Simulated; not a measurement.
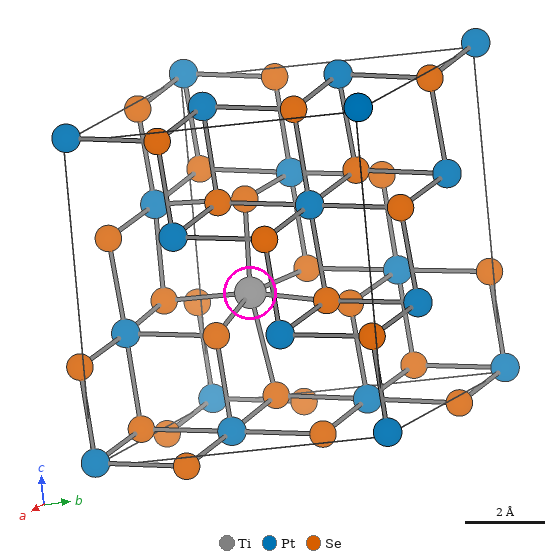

Ball-and-stick representation of a periodic structure, projected slightly off an axis. One supercell is outlined, and atoms on its boundary appear in each equivalent place. The host is PtSe2, in a cell of 27 sites, and the cell is neutral. A ring marks the defect's site.

Which defect is modelled here, and what are its neighbours?

Titanium on a platinum site (a substitutional impurity). It is bonded to six Se in a distorted octahedral arrangement at about 2.5 to 2.8 Å.

Theory: DFT PBE, scalar-relativistic, plane waves, PAW. Numerical settings: a basis cut at 420 eV, the zone sampled with 2×2×2 points, Gaussian smearing of 0.01 eV, collinear spins.

Is there a net moment in the defective cell?

No net moment in this solution.

The atoms were relaxed in the host's cell with DFT PBE, scalar-relativistic, plane waves, PAW.

Run time: the PBE relaxation behind this (27 atoms in its input) took 86 s of wall time on 4 threads of Intel Xeon 6975P-C (Granite Rapids), with a peak memory of 4 GiB. The machine was shared with other jobs. The program was a development build.
